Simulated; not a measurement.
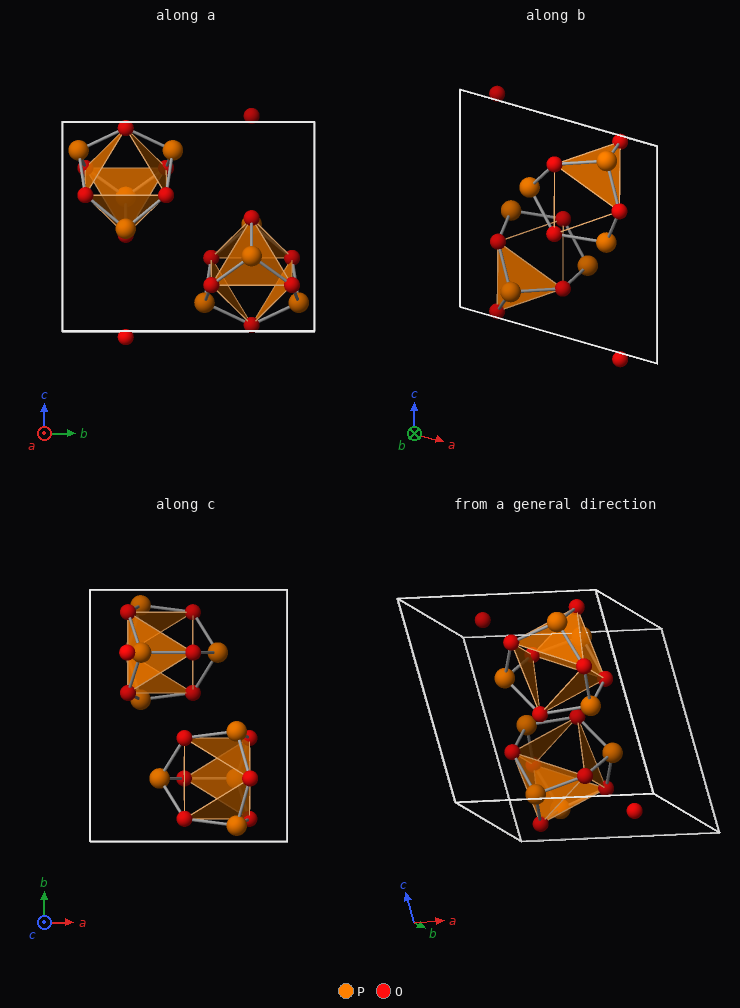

Polyhedral drawing of the structure, looking along the a axis, along the b axis, along the c axis and from a general direction. Lines trace the edges of the conventional unit cell.

The lattice constants are a = 6.430 Å, b = 7.887 Å, c = 6.812 Å, α = 90.00°, β = 106.01°, γ = 90.00°.

Contacts drawn as bonds: O–P up to 2.01 Å (cut-off distances).

The composition is P$_{2}$O$_{3}$.

> Determine the space group.

P2_1/m (No. 11).

> How many neighbours does P have, and of what kind?

Three O in a trigonal pyramidal arrangement at about 1.6 Å.

> What is O bonded to?

Two P in a bent arrangement at about 1.6 Å.

The cell started as a structure as deposited in the Crystallography Open Database. Earlier steps of the study may have refined or changed the cell and positions. An electronic-structure calculation with the program was run on it.

At this level of theory the cell isn't at rest (compressed, at 4 GPa), so its distances can differ from those at equilibrium, the more so the softer the solid.

The run behind this (20 atoms in its input) took 27 s (wall time) on 4 threads of Arm Neoverse N1, with a peak memory of 1 GiB. Command: `dft run input.yaml --threads 4 --pin off --max-ram 8192MiB --backend cpu --events-out ev --progress --plain --runs-dir out`. The host was shared, and the program was a development build.
